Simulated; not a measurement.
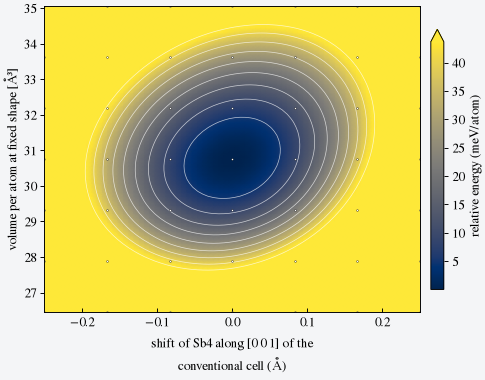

SrMg₂Sb₂ (P-3m1, No. 164; 5 atoms in the cell). The energy is mapped over a free internal coordinate and the cell. First axis: shift of Sb4 along [0 0 1] of the conventional cell, Cartesian (0 0 1), its symmetry partners moved as symmetry demands (measured in the relaxed cell). Second axis: volume per atom at fixed shape. Nothing is relaxed (all other coordinates fixed). The grid has 7 × 7 points. Points are written as (first, second). All energies are given in meV/atom relative to the lowest grid point. All numbers below come from DFT PBE, scalar-relativistic, plane waves, PAW. Settings: cutoff 520 eV, k-mesh 9×9×4 in the order of the run's cell vectors, gaussian smearing 0.05 eV, no spin polarisation.

The picture shows a smooth colour map with a few white contour lines, dots at the grid points, one colour for all values above the top of the scale. Between grid points the surface is interpolated.

Estimate the position of the minimum and the force constants in these coordinates.

Answer. The interpolated minimum is at the first coordinate ≈ 0.000 Å, volume per atom at fixed shape ≈ 30.75 Å³. The curvatures there are about 13 eV/Å² and 0.04 eV/(Å³)², with a cross term of about −0.14 eV/(Å·Å³) (per cell of 5 atoms). Round the minimum the valley is somewhat tilted: raising the first coordinate shifts the best value of volume per atom at fixed shape upwards (coupling k₁₂/√(k₁₁k₂₂) about −0.2).

Time and hardware: the run behind this (5 atoms in its input) took 6.3 min on one thread of Intel Xeon 6975P-C (Granite Rapids). The command was `dft run input.yaml --threads 1 --pin off --max-ram 2048MiB --backend cpu --events-out ev --progress --plain --runs-dir out`. The host was shared with other jobs. The program was a development build.
